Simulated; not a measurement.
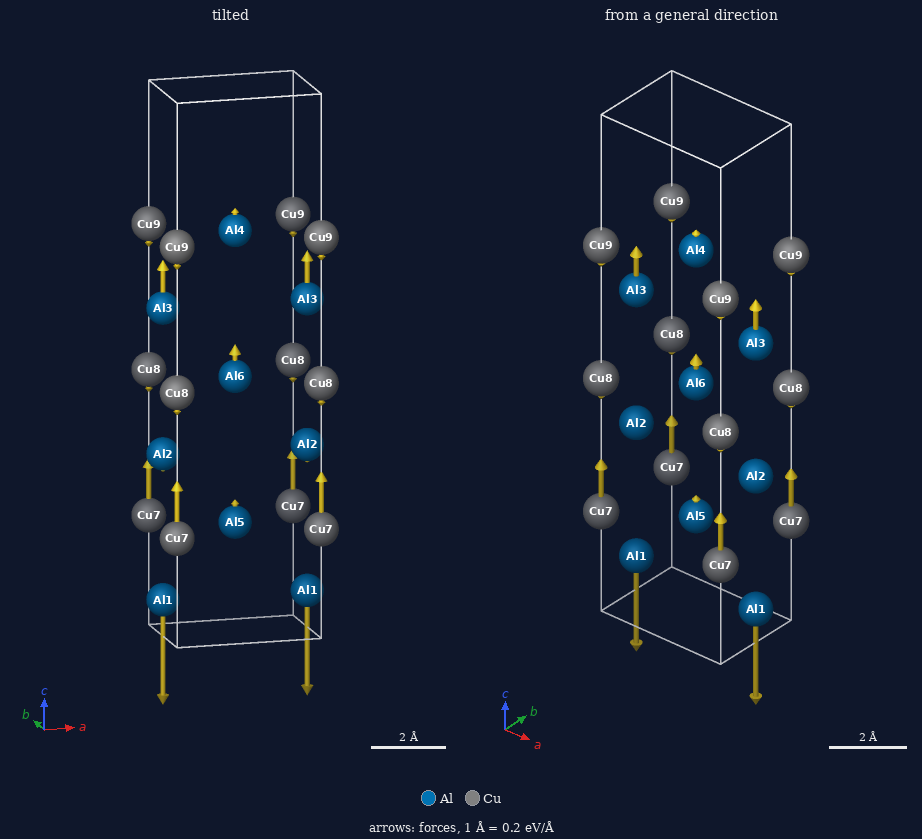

This spheres-only model is shown slightly off an axis and from a general direction. Atoms at the boundary of the simulation cell (the box) are drawn once for each face, edge or corner they touch. The arrows are the computed forces on the atoms.

System: Al₂Cu. Method used: DFT r2SCAN, scalar-relativistic, plane waves, PAW. It ran with an energy cutoff of 500 eV, k-grid 11×16×4, Gaussian smearing of 0.15 eV, no spin polarisation.

Question: Has this structure been optimised to equilibrium?

Answer: No. The atoms still feel forces of up to about 0.5 eV/Å, far above a usual threshold of 0.01 to 0.03 eV/Å.

Question: Which atom is pushed hardest?

Answer: Al1, about 0.5 eV/Å.

Starting structure: a structure listed in the Materials Project. The crystal was then opened or pressed together across a cut. It went into a calculation with the program.

Cost: the r2SCAN single point behind this (9 atoms in its input) needed 3.5 min of wall time on 2 threads of Intel Xeon at 2.5 GHz (Skylake/Cascade Lake), with a peak memory of 1.5 GiB. The host was shared with other jobs. The program was a development build.
